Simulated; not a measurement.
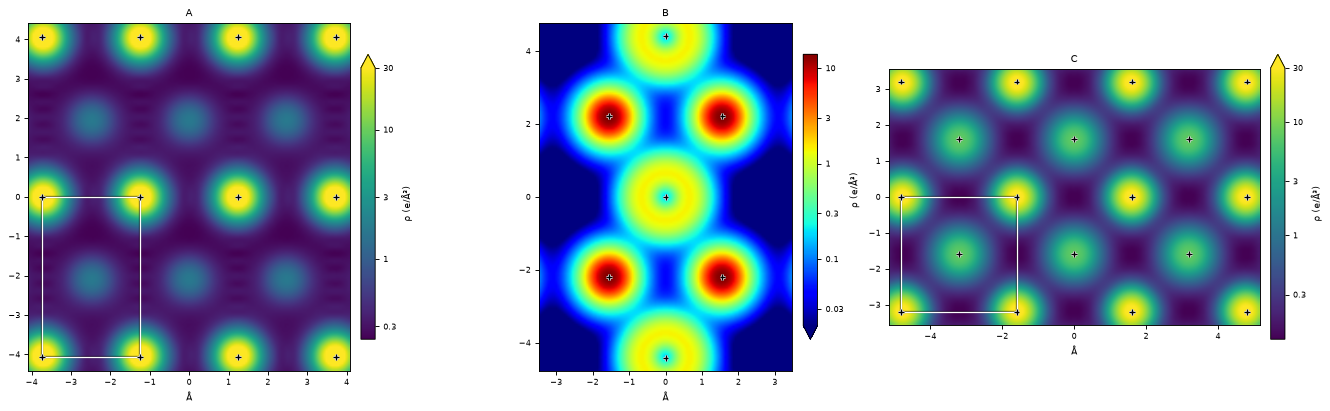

The valence electron density of 3 systems, each on a plane through atoms (crosses mark nuclei in the plane).

Level of theory: Kohn-Sham DFT of a periodic cell, PBE, built-in PAW.

System 1: FeO, the (001) plane of the conventional cell. Space group I4/mmm; a structure from a database of computed crystals, not necessarily the ambient phase; spin-polarised.

```
Fe O
1.0
     3.20421    0.00000    0.00000
     0.00000    3.20421    0.00000
     0.00000    0.00000    4.16678
Fe O
2 2
Direct
  0.00000 0.00000 0.00000
  0.50000 0.50000 0.50000
  0.00000 0.00000 0.50000
  0.50000 0.50000 0.00000
```

System 2: BaF$_{2}$, the (011) plane of the conventional cell. Space group Fm-3m.

```
CELL_PARAMETERS angstrom
6.24599 0.00000 0.00000
0.00000 6.24599 0.00000
0.00000 0.00000 6.24599
ATOMIC_POSITIONS crystal
Ba 0.00000 0.00000 0.00000
Ba 0.50000 0.50000 0.00000
Ba 0.50000 0.00000 0.50000
Ba 0.00000 0.50000 0.50000
F 0.75000 0.25000 0.25000
F 0.25000 0.75000 0.25000
F 0.25000 0.25000 0.75000
F 0.75000 0.75000 0.75000
F 0.25000 0.25000 0.25000
F 0.75000 0.75000 0.25000
F 0.75000 0.25000 0.75000
F 0.25000 0.75000 0.75000
```

System 3: Co, the (100) plane of the calculation cell. Space group P-3m1; a structure from a database of computed crystals, not necessarily the ambient phase; not relaxed (largest force 0.5 eV/Å).

Which map belongs to which system?

Panel A is system 3, Co: the plane holds Co. Co–Co (2.49 Å): ρ at the midpoint is about 0.36 e/Å³. Panel B is system 2, BaF$_{2}$: the plane holds Ba and F. Ba–F (2.70 Å): the density is about 0.23 e/Å³ at the midpoint, with its minimum of 0.19 e/Å³ about 1.5 Å from Ba. Panel C is system 1, FeO: the plane holds Fe and O. Fe–O (2.27 Å): the density is about 0.32 e/Å³ at the midpoint.

Wall-clock times: PBE cell relaxation (3 atoms), 7.2 s; PBE single point (2 runs, 2 atoms), 4.2 to 20 s each. They ran on 2 threads of Arm Neoverse V1. Launch command: `dft run input.yaml --threads 2 --pin off --max-ram 5632MiB --backend cpu --events-out ev --progress --plain --runs-dir out`. This isn't a like-for-like benchmark. The hosts were shared, and the program was a development build.
